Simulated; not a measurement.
This input was run:

```
crystal:
  lattice:
    - [3.2518812468, 0.0, 0.0]
    - [-1.6259406234, 2.8162117699, 0.0]
    - [0.0, 0.0, 14.4211514264]
  atoms:
    - { symbol: Zr, position: [0.6666666667, 0.3333333333, 0.5883924203] }
    - { symbol: Zr, position: [0.3333333333, 0.6666666667, 0.0883924203] }
    - { symbol: Zr, position: [0.3333333333, 0.6666666667, 0.4116075797] }
    - { symbol: Zr, position: [0.6666666667, 0.3333333333, 0.9116075797] }
    - { symbol: Al, position: [0.6666666667, 0.3333333333, 0.25] }
    - { symbol: Al, position: [0.3333333333, 0.6666666667, 0.75] }
    - { symbol: "N", position: [0.0, 0.0, 0.5] }
    - { symbol: "N", position: [0.0, 0.0, 0.0] }
basis:
  ecutwfc: 420
kpoints:
  mp_grid: { grid: [12, 12, 4] }
  band_path:
    path:
      - [[0.0, 0.0, 0.0], [0.5, 0.0, 0.0], [0.33333333, 0.33333333, 0.0], [0.0, 0.0, 0.0], [0.0, 0.0, 0.5], [0.5, 0.0, 0.5], [0.33333333, 0.33333333, 0.5], [0.0, 0.0, 0.5]]
      - [[0.5, 0.0, 0.5], [0.5, 0.0, 0.0]]
      - [[0.33333333, 0.33333333, 0.5], [0.33333333, 0.33333333, 0.0]]
    npoints: 14
hamiltonian:
  xc: lda
scf:
  occupations: { method: gaussian, width: 0.1 }
  n_extra_bands: 20
output:
  forces: true
  stress: true
  eigenvalues: true
  populations: true
  dos: { projected: true, de: 0.02, nscf_kmesh: { grid: [15, 15, 5] } }
  bader: true
  write_density: true
  write_potential: true
  elf: true
  volumetric_format: npy
```

Command:
```bash
dft run input.yaml --threads 1 --pin off --max-ram 2560MiB --backend cpu --events-out ev --progress --plain --runs-dir out
```

Predict the main features of the band structure and density of states. The path is Γ–M–K–Γ–A–L–H–A|L–M|H–K.

A metal: 5 bands cross the Fermi level along this path. Bands cross the Fermi level on Γ–M, M–K, K–Γ, Γ–A, A–L, L–H, H–A and H–K, and not on L–M. At Γ the nearest levels lie 0.78 eV below and 0.14 eV above the Fermi level. The density of states at the Fermi level is about 3 per eV and cell (mean within 0.25 eV), or 0.38 per atom.

The atoms aren't at rest in this cell (largest force 0.5 eV/Å), so the relaxed material can differ. The cell is at −7 GPa in this functional.

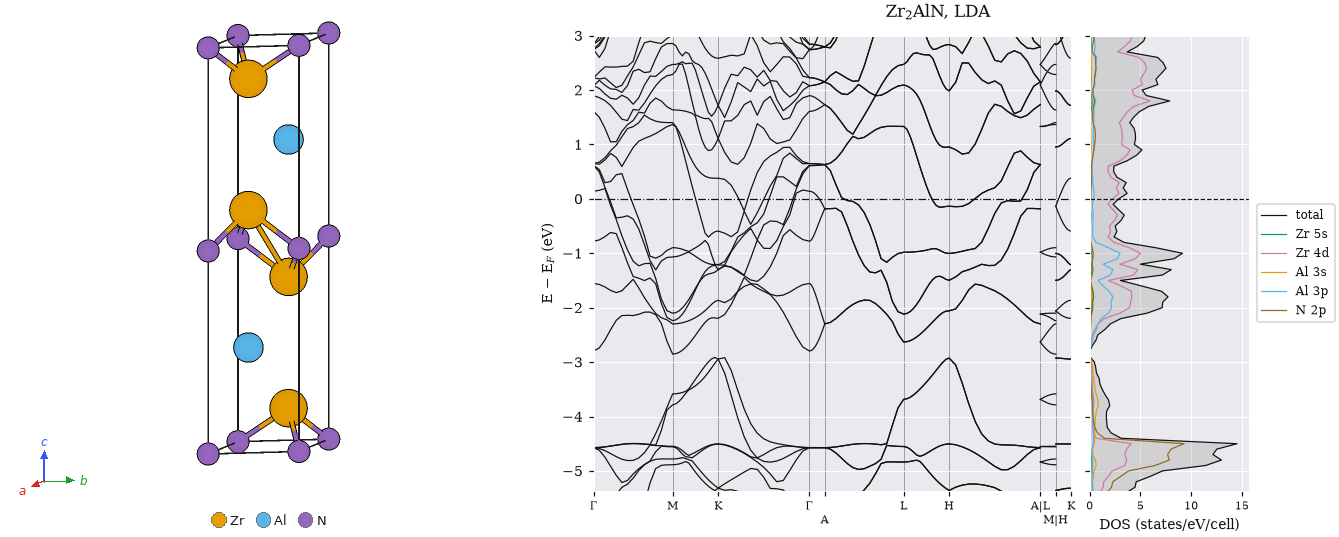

Band structure and density of states, beside the structure. Energies are counted from the Fermi level. The partial curves are projected on Löwdin-orthogonalised atomic shells.

A run of the LDA single point behind this (8 atoms in its input) needed 49 s of wall time on one thread of AMD EPYC 9R45 (Zen 5), with a peak memory of 0.79 GiB. The host was shared, so the time is rough. The program was a development build.
